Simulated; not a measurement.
Consider Rb.

The calculation's input:

```
crystal:
  lattice:
    - [2.4709145891, -4.3769370156, 0.0036891168]
    - [2.4709145891, 4.3769370156, -0.0036891168]
    - [0.0, -0.0070118423, 8.5251330656]
  atoms:
    - { symbol: Rb, position: [0.8402043548, 0.1597956452, 0.7677480932] }
    - { symbol: Rb, position: [0.1597956452, 0.8402043548, 0.2322519068] }
basis:
  ecutwfc: 420
kpoints:
  mp_grid: { grid: [8, 8, 6] }
hamiltonian:
  xc: pbesol
scf:
  occupations: { method: gaussian, width: 0.1 }
output:
  forces: true
  stress: true
  eigenvalues: true
  populations: true
  write_density: true
  write_potential: true
  elf: true
  volumetric_format: npy
```

Run with:

```sh
dft run input.yaml --threads 1 --pin off --max-ram 1331MiB --backend cpu --events-out ev --progress --plain --runs-dir out
```

Below, planes, directions and counts refer to the conventional cell (a = 8.75 Å, b = 4.94 Å, c = 8.53 Å, α = 90.00°, β = 90.10°, γ = 90.00°).

Space group C2/m; a structure from a database of computed crystals, not necessarily the ambient phase; changed on purpose from its base cell (strained and moved within a subgroup).

Level of theory: DFT PBEsol, scalar-relativistic, plane waves, PAW.

What will maps of the valence pseudo-density and electron localisation function show?

Rb–Rb (4.94 Å): ρ is about 0.01 e/Å³ halfway; the ELF is about 0.20 at the midpoint; no localised pair shows between them.

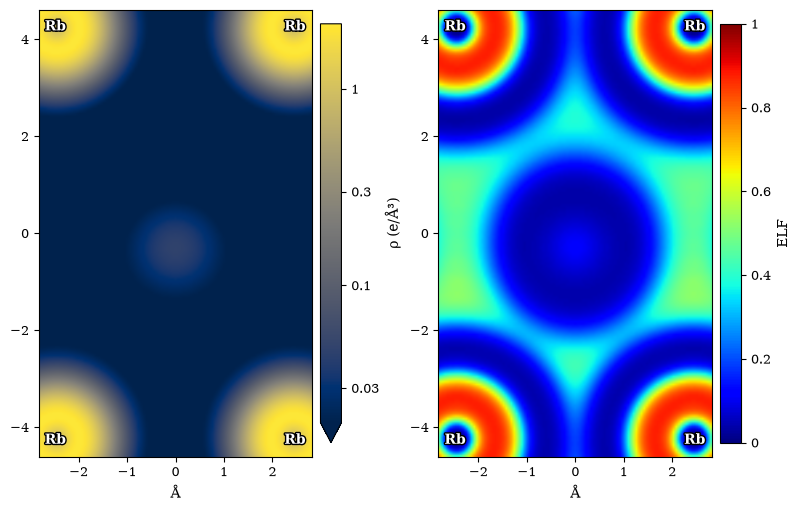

Computed valence pseudo-density and electron localisation function on the (100) plane of the conventional cell, in this order. 

Core electrons are frozen (PAW), and the valence fields are smoothed inside the atomic spheres.

Time and hardware: the PBEsol single point behind this (2 atoms in its input) took 32 s on one thread (processor not recorded). The program was a development build.
